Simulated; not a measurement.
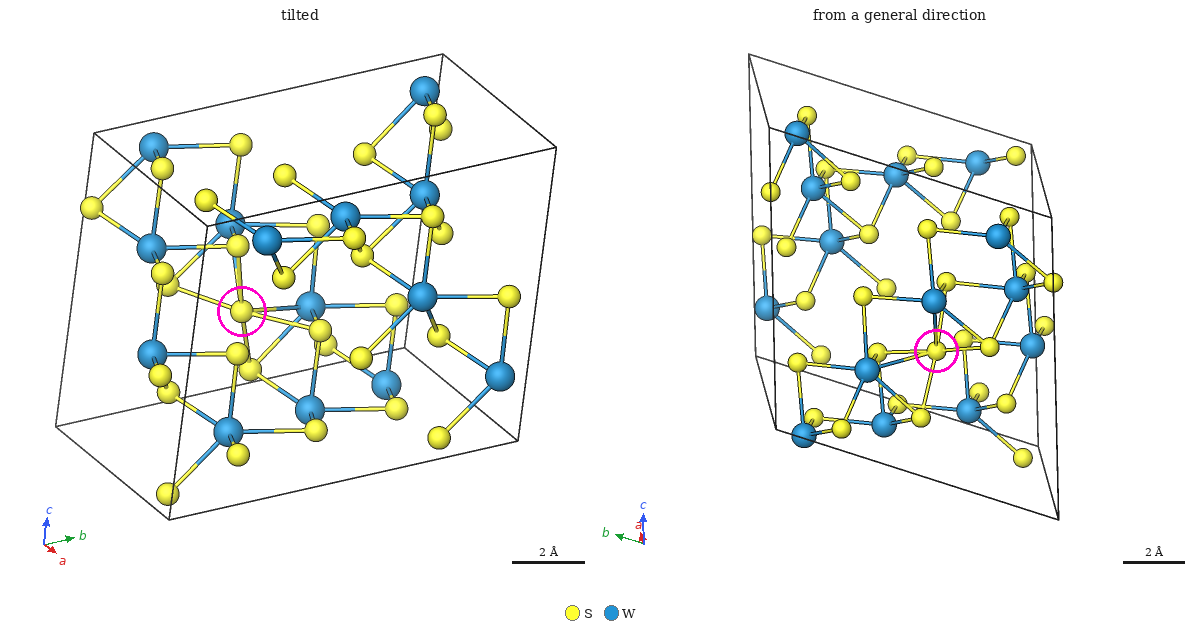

We look at a ball-and-stick model of the crystal slightly off an axis and from a general direction. The wireframe shows the supercell. The host is WS$_{2}$, in a cell of 39 sites, and the cell is neutral. A ring marks the defect's site.

> Name the defect and give its surroundings.

Sulfur on a tungsten site (an antisite). It is bonded to four S and two W (about 2.3 Å to S, 2.6 Å to W). Some metal-metal contacts may not be counted.

The atoms were relaxed in the host's cell with DFT PBE, scalar-relativistic, plane waves, PAW.

Cost: the PBE relaxation behind this took 2.8 min (wall time) on 4 threads of Intel Xeon 6975P-C (Granite Rapids). Shared machine; development build.
